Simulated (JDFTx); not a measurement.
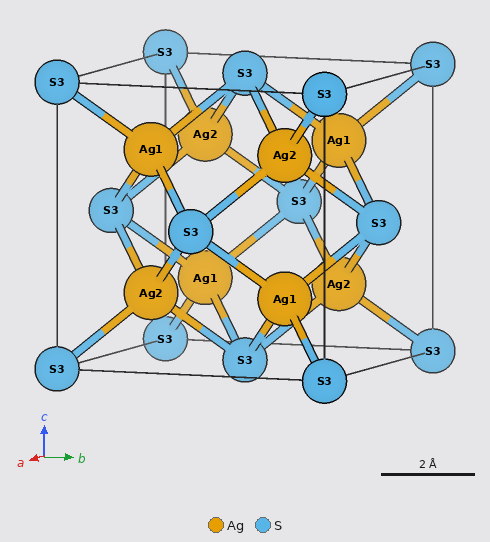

**Figure 1.** The structure as given in the input (ball-and-stick view of the cell 4 times as large as that of the calculation, set on its symmetry axes, seen slightly off an axis; atoms are numbered from 1 in the order of the input). An atom can appear more than once, as a periodic image. Near neighbours in the periodic cell (some may lie outside the picture): Ag has 4 S at 2.71 Å; S has 8 Ag at 2.71 Å.

# Run report: Ag₂S, geometry relaxation (part 1 of 2)

- system: Ag₂S (Fm-3m, 3 atoms in the cell)
- method: Kohn-Sham DFT of a periodic cell, RPBE, PseudoDojo-SR-PBE-0.5-standard, no spin polarisation (JDFTx 1.7.0 (patched build))

The structure derives from a Materials Project entry.

The program's output:
```
*************** JDFTx 1.7.0 (patched build) ***************

Input parsed successfully to the following command list (including defaults):
[... the input with its defaults ...]

---------- Setting up symmetries ----------

Found 48 point-group symmetries of the bravais lattice
Found 48 space-group symmetries with basis
Applied RMS atom displacement 0 bohrs to make symmetries exact.

---------- Initializing the Grid ----------
R =
[            0      5.90348      5.90348  ]
[      5.90348            0      5.90348  ]
[      5.90348      5.90348            0  ]
unit cell volume = 411.486
G =
[  -0.532159   0.532159   0.532159  ]
[   0.532159  -0.532159   0.532159  ]
[   0.532159   0.532159  -0.532159  ]
Minimum fftbox size, Smin = [  72  72  72  ]
Chosen fftbox size, S = [  72  72  72  ]

---------- Initializing tighter grid for wavefunction operations ----------
R =
[            0      5.90348      5.90348  ]
[      5.90348            0      5.90348  ]
[      5.90348      5.90348            0  ]
unit cell volume = 411.486
G =
[  -0.532159   0.532159   0.532159  ]
[   0.532159  -0.532159   0.532159  ]
[   0.532159   0.532159  -0.532159  ]
Minimum fftbox size, Smin = [  52  52  52  ]
Chosen fftbox size, S = [  54  54  54  ]

---------- Exchange Correlation functional ----------
Initialized LibXC exchange functional 'Hammer, Hansen, and Norskov'
Initialized LibXC correlation functional 'Perdew, Burke & Ernzerhof'

---------- Setting up pseudopotentials ----------
Width of ionic core gaussian charges (only for fluid interactions / plotting) set to 0

Reading pseudopotential file 'pseudo/Ag.upf':
  'Ag' pseudopotential, 'PBE' functional
  Generated using ONCVPSP code by D. R. Hamann
  19 valence electrons, 4 orbitals, 6 projectors, 1001 radial grid points, with lMax = 2
    4S    l: 0   occupation:  2.0   eigenvalue: -3.493089
    4P    l: 1   occupation:  6.0   eigenvalue: -2.152308
    4D    l: 2   occupation: 10.0   eigenvalue: -0.273545
    5S    l: 0   occupation:  1.0   eigenvalue: -0.161880
  Core radius for overlap checks: 1.53 bohrs.

Reading pseudopotential file 'pseudo/S.upf':
  'S' pseudopotential, 'PBE' functional
  Generated using ONCVPSP code by D. R. Hamann
  6 valence electrons, 2 orbitals, 6 projectors, 1001 radial grid points, with lMax = 2
    3S    l: 0   occupation:  2.0   eigenvalue: -0.634163
    3P    l: 1   occupation:  4.0   eigenvalue: -0.257567
  Core radius for overlap checks: 1.43 bohrs.

Initialized 2 species with 3 total atoms.

Folded 1 k-points by 7x7x7 to 343 k-points.

---------- Setting up k-points, bands, fillings ----------
Reduced to 20 k-points under symmetry.
Computing the number of bands and number of electrons
Calculating initial fillings.
nElectrons:  44.000000   nBands: 30   nStates: 20

----- Setting up reduced wavefunction bases (one per k-point) -----
average nbasis = 5161.152 , ideal nbasis = 5159.700

---------- Setting up ewald sum ----------
Optimum gaussian width for ewald sums = 2.506053 bohr.
Real space sum over 1331 unit cells with max indices [  5  5  5  ]
Reciprocal space sum over 3375 terms with max indices [  7  7  7  ]

---------- Allocating electronic variables ----------
Initializing wave functions:  linear combination of atomic orbitals
Note: number of bands (30) exceeds available atomic orbitals (24)
Ag pseudo-atom occupations:   s ( 2 1 )  p ( 6 )  d ( 10 )
S pseudo-atom occupations:   s ( 2 )  p ( 4 )
	FillingsUpdate:  mu: +0.468292559  nElectrons: 44.000000
LCAOMinimize: Iter:   0  F: -304.9014461463926295  |grad|_K:  2.729e-03  alpha:  1.000e+00
	FillingsUpdate:  mu: +0.437910576  nElectrons: 44.000000
LCAOMinimize: Iter:   1  F: -304.9328525863658115  |grad|_K:  1.948e-04  alpha:  4.217e-01  linmin: -2.606e-01  cgtest:  8.853e-01
LCAOMinimize: Encountered beta<0, resetting CG.
[... 5 lines of inner loops ...]
LCAOMinimize: Iter:   4  F: -304.9330155872424939  |grad|_K:  5.678e-07  alpha:  9.290e-01  linmin: -2.290e-04  cgtest:  9.596e-03
	FillingsUpdate:  mu: +0.434900702  nElectrons: 44.000000
LCAOMinimize: Iter:   5  F: -304.9330155886199236  |grad|_K:  5.918e-08  alpha:  4.741e-01  linmin:  3.731e-04  cgtest: -5.564e-03
LCAOMinimize: Converged (|Delta F|<1.000000e-06 for 2 iters).

--------- Lattice Minimization ---------

-------- Electronic minimization -----------
Will mix electronic density at each iteration.
	FillingsUpdate:  mu: +0.434900702  nElectrons: 44.000000
	FillingsUpdate:  mu: +0.428690651  nElectrons: 44.000000
SCF: Cycle:  0   F: -305.000177753137791   dF: -6.716e-02   |Residual|: 7.068e-02   |deigs|: 9.090e-02
	FillingsUpdate:  mu: +0.417770838  nElectrons: 44.000000
SCF: Cycle:  1   F: -305.007184890095630   dF: -7.007e-03   |Residual|: 2.175e-02   |deigs|: 1.027e-02
	FillingsUpdate:  mu: +0.414259571  nElectrons: 44.000000
SCF: Cycle:  2   F: -305.007597916607210   dF: -4.130e-04   |Residual|: 7.563e-03   |deigs|: 2.853e-03
	FillingsUpdate:  mu: +0.414872566  nElectrons: 44.000000
SCF: Cycle:  3   F: -305.007611230561622   dF: -1.331e-05   |Residual|: 2.490e-03   |deigs|: 7.902e-04
	FillingsUpdate:  mu: +0.414650616  nElectrons: 44.000000
SCF: Cycle:  4   F: -305.007616449317936   dF: -5.219e-06   |Residual|: 1.148e-03   |deigs|: 3.247e-04
	FillingsUpdate:  mu: +0.414497954  nElectrons: 44.000000
SCF: Cycle:  5   F: -305.007616247164037   dF: +2.022e-07   |Residual|: 1.466e-03   |deigs|: 3.383e-04
	FillingsUpdate:  mu: +0.414580296  nElectrons: 44.000000
SCF: Cycle:  6   F: -305.007617833250606   dF: -1.586e-06   |Residual|: 6.449e-04   |deigs|: 2.515e-04
	FillingsUpdate:  mu: +0.414642576  nElectrons: 44.000000
SCF: Cycle:  7   F: -305.007618270458408   dF: -4.372e-07   |Residual|: 1.155e-04   |deigs|: 1.270e-04
	FillingsUpdate:  mu: +0.414693607  nElectrons: 44.000000
SCF: Cycle:  8   F: -305.007618313556520   dF: -4.310e-08   |Residual|: 1.181e-04   |deigs|: 6.352e-05
	FillingsUpdate:  mu: +0.414691576  nElectrons: 44.000000
SCF: Cycle:  9   F: -305.007618301737864   dF: +1.182e-08   |Residual|: 2.013e-04   |deigs|: 2.603e-05
	FillingsUpdate:  mu: +0.414675700  nElectrons: 44.000000
SCF: Cycle: 10   F: -305.007618329149238   dF: -2.741e-08   |Residual|: 5.900e-05   |deigs|: 3.464e-05
	FillingsUpdate:  mu: +0.414673133  nElectrons: 44.000000
SCF: Cycle: 11   F: -305.007618333422954   dF: -4.274e-09   |Residual|: 9.264e-06   |deigs|: 1.782e-05
	FillingsUpdate:  mu: +0.414674004  nElectrons: 44.000000
SCF: Cycle: 12   F: -305.007618333791356   dF: -3.684e-10   |Residual|: 7.162e-06   |deigs|: 1.332e-05
	FillingsUpdate:  mu: +0.414674489  nElectrons: 44.000000
SCF: Cycle: 13   F: -305.007618333910898   dF: -1.195e-10   |Residual|: 3.647e-06   |deigs|: 1.263e-05
SCF: Converged (|Delta E|<1.000000e-09 for 2 iters).

Setting wave functions to eigenvectors of Hamiltonian
# Lattice vectors:
R =
[            0      5.90348      5.90348  ]
[      5.90348            0      5.90348  ]
[      5.90348      5.90348            0  ]
unit cell volume = 411.486

# Strain tensor in Cartesian coordinates:
[            0            0            0  ]
[            0            0            0  ]
[            0            0            0  ]

# Stress tensor in Cartesian coordinates [Eh/a0^3]:
[ -8.34472e-05            0            0  ]
[            0 -8.34472e-05            0  ]
[            0            0 -8.34472e-05  ]

# Ionic positions in lattice coordinates:
ion Ag   0.250000000000000   0.250000000000000   0.250000000000000 1
ion Ag   0.750000000000000   0.750000000000000   0.750000000000000 1
ion S   0.000000000000000   0.000000000000000   0.000000000000000 1

# Forces in Cartesian coordinates:
force Ag  -0.000000000000000  -0.000000000000000   0.000000000000000 1
force Ag  -0.000000000000000  -0.000000000000000   0.000000000000000 1
force S  -0.000000000000000  -0.000000000000000   0.000000000000000 1

# Energy components:
   Eewald =     -195.9773741942735796
       EH =       93.8180240868306470
     Eloc =     -277.2679060884904629
      Enl =       -2.4570627120794057
      Exc =      -49.5832711095656862
 Exc_core =       16.1088616120491537
       KE =      110.3511557209865686
-------------------------------------
     Etot =     -305.0075726845427084
       TS =        0.0000456493681761
-------------------------------------
        F =     -305.0076183339108979

LatticeMinimize: Iter:   0  F: -305.007618333910898  |grad|_K:  7.996e-03

#--- Lowdin population analysis ---
# oxidation-state Ag +0.507 +0.507
# oxidation-state S -0.801

-------- Electronic minimization -----------
Will mix electronic density at each iteration.
	FillingsUpdate:  mu: +0.414674489  nElectrons: 44.000000
	FillingsUpdate:  mu: +0.413431216  nElectrons: 44.000000
SCF: Cycle:  0   F: -305.007679643452434   dF: -3.301e-07   |Residual|: 7.312e-04   |deigs|: 1.334e-05
	FillingsUpdate:  mu: +0.413436740  nElectrons: 44.000000
SCF: Cycle:  1   F: -305.007680669912247   dF: -1.026e-06   |Residual|: 7.417e-05   |deigs|: 1.713e-04
	FillingsUpdate:  mu: +0.413434062  nElectrons: 44.000000
SCF: Cycle:  2   F: -305.007680697328794   dF: -2.742e-08   |Residual|: 7.171e-05   |deigs|: 2.081e-05
	FillingsUpdate:  mu: +0.413430258  nElectrons: 44.000000
SCF: Cycle:  3   F: -305.007680700414028   dF: -3.085e-09   |Residual|: 2.107e-05   |deigs|: 1.606e-05
	FillingsUpdate:  mu: +0.413431684  nElectrons: 44.000000
SCF: Cycle:  4   F: -305.007680701555785   dF: -1.142e-09   |Residual|: 6.038e-06   |deigs|: 8.661e-06
	FillingsUpdate:  mu: +0.413432011  nElectrons: 44.000000
SCF: Cycle:  5   F: -305.007680701701588   dF: -1.458e-10   |Residual|: 5.497e-06   |deigs|: 7.446e-06
	FillingsUpdate:  mu: +0.413432493  nElectrons: 44.000000
SCF: Cycle:  6   F: -305.007680701765139   dF: -6.355e-11   |Residual|: 8.888e-07   |deigs|: 7.909e-06
SCF: Converged (|Delta E|<1.000000e-09 for 2 iters).

Setting wave functions to eigenvectors of Hamiltonian
LatticeMinimize: 	Wolfe criterion not satisfied: alpha: 1  (E-E0)/|gdotd0|: -0.975461  gdotd/gdotd0: 0.952785 (taking cubic step)

-------- Electronic minimization -----------
Will mix electronic density at each iteration.
	FillingsUpdate:  mu: +0.413432493  nElectrons: 44.000000
	FillingsUpdate:  mu: +0.410955082  nElectrons: 44.000000
SCF: Cycle:  0   F: -305.007792427539414   dF: -1.334e-06   |Residual|: 1.449e-03   |deigs|: 6.999e-06
	FillingsUpdate:  mu: +0.410965128  nElectrons: 44.000000
SCF: Cycle:  1   F: -305.007796475316809   dF: -4.048e-06   |Residual|: 1.482e-04   |deigs|: 3.368e-04
	FillingsUpdate:  mu: +0.410959579  nElectrons: 44.000000
SCF: Cycle:  2   F: -305.007796583293327   dF: -1.080e-07   |Residual|: 1.423e-04   |deigs|: 2.931e-05
	FillingsUpdate:  mu: +0.410952428  nElectrons: 44.000000
SCF: Cycle:  3   F: -305.007796595190825   dF: -1.190e-08   |Residual|: 3.943e-05   |deigs|: 2.734e-05
	FillingsUpdate:  mu: +0.410955011  nElectrons: 44.000000
SCF: Cycle:  4   F: -305.007796599428957   dF: -4.238e-09   |Residual|: 1.181e-05   |deigs|: 9.132e-06
	FillingsUpdate:  mu: +0.410955665  nElectrons: 44.000000
SCF: Cycle:  5   F: -305.007796599962489   dF: -5.335e-10   |Residual|: 1.015e-05   |deigs|: 4.408e-06
	FillingsUpdate:  mu: +0.410956468  nElectrons: 44.000000
SCF: Cycle:  6   F: -305.007796600189749   dF: -2.273e-10   |Residual|: 1.635e-06   |deigs|: 3.754e-06
SCF: Converged (|Delta E|<1.000000e-09 for 2 iters).

Setting wave functions to eigenvectors of Hamiltonian
# Lattice vectors:
R =
[            0      5.91448      5.91448  ]
[      5.91448            0      5.91448  ]
[      5.91448      5.91448            0  ]
unit cell volume = 413.789

# Strain tensor in Cartesian coordinates:
[   0.00186279            0            0  ]
[            0   0.00186279            0  ]
[            0            0   0.00186279  ]

# Stress tensor in Cartesian coordinates [Eh/a0^3]:
[ -7.14953e-05            0            0  ]
[            0 -7.14953e-05            0  ]
[            0            0 -7.14953e-05  ]

# Ionic positions in lattice coordinates:
ion Ag   0.250000000000000   0.250000000000000   0.250000000000000 1
ion Ag   0.750000000000000   0.750000000000000   0.750000000000000 1
ion S  -0.000000000000000   0.000000000000000  -0.000000000000000 1

# Forces in Cartesian coordinates:
force Ag  -0.000000000000000  -0.000000000000000   0.000000000000000 1
force Ag   0.000000000000000  -0.000000000000000  -0.000000000000000 1
force S  -0.000000000000000   0.000000000000000  -0.000000000000000 1

# Energy components:
   Eewald =     -195.6129879821783391
       EH =       94.0536305570848583
     Eloc =     -277.8652758702992287
      Enl =       -2.4589114811817434
      Exc =      -49.5802607447701220
 Exc_core =       16.1088618063171580
       KE =      110.3471926031923260
-------------------------------------
     Etot =     -305.0077511118350913
       TS =        0.0000454883546621
-------------------------------------
        F =     -305.0077966001897494

LatticeMinimize: Iter:   1  F: -305.007796600189749  |grad|_K:  6.889e-03  alpha:  3.000e+00  linmin: -1.000e+00

#--- Lowdin population analysis ---
# oxidation-state Ag +0.506 +0.506
# oxidation-state S -0.801
```

The command was `jdftx -c 1 -i Ag2S.in -o Ag2S.out`.
